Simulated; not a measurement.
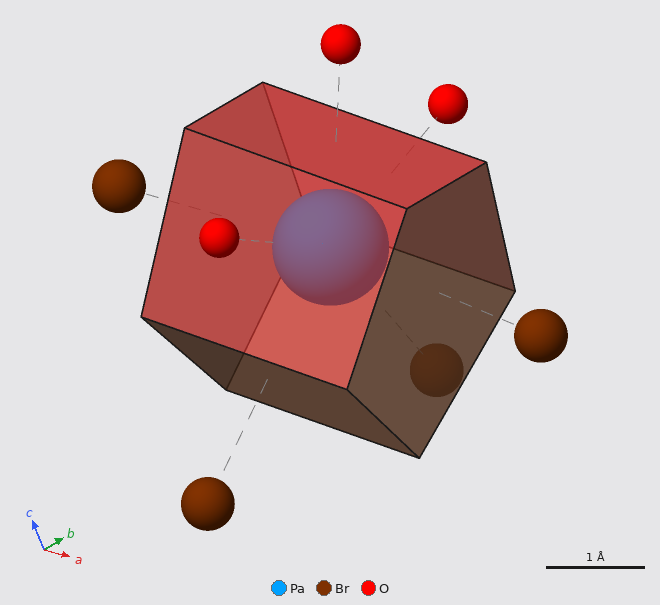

Voronoi cell (the region closer to this atom than to any other), computed from the atomic positions without radii. Central atom: Pa (4i) in PaBr3O; faces take the colour of the neighbour behind them. Source: coordinates from a relaxation at fixed volume with DFT PBE, scalar-relativistic, plane waves, PAW.

PaBr3O, space group C2/m (No. 12), a = 18.747 Å, b = 4.037 Å, c = 10.508 Å, α = 90.00°, β = 117.71°, γ = 90.00°

```
site  Wyckoff       x       y       z
  Pa       4i  0.7007  0.5000  0.3280
 Br1       4i  0.8343  0.5000  0.2969
 Br2       4i  0.6342  0.0000  0.0944
 Br3       4i  0.5575  0.5000  0.3252
   O       4i  0.7272  0.0000  0.4217
```

**What is the volume of this Voronoi cell?**

15.8 Å³, against a mean of 35.2 Å³ per atom in this structure.

**How many faces does the cell have, and of which kinds?**

7 faces, index ⟨0,5,2,0⟩: topologically a pentagonal prism.

**Tabulate the neighbours by distance and solid angle.**

| neighbour | faces | distance (Å) | solid angle (% of sphere) |
| --- | --- | --- | --- |
| O | 2 | 2.20 | 34.3 |
| O | 1 | 2.33 | 12.9 |
| Br | 2 | 2.67 | 30.0 |
| Br | 2 | 2.97 | 22.8 |

The PBE fixed-volume relaxation behind this (10 atoms in its input) took 26 s on 8 threads (processor not recorded). Launch command: `dft run input.yaml --threads 8 --pin off --max-ram 12288MiB --backend cpu --events-out ev --progress --plain --runs-dir out`. The program was a development build.
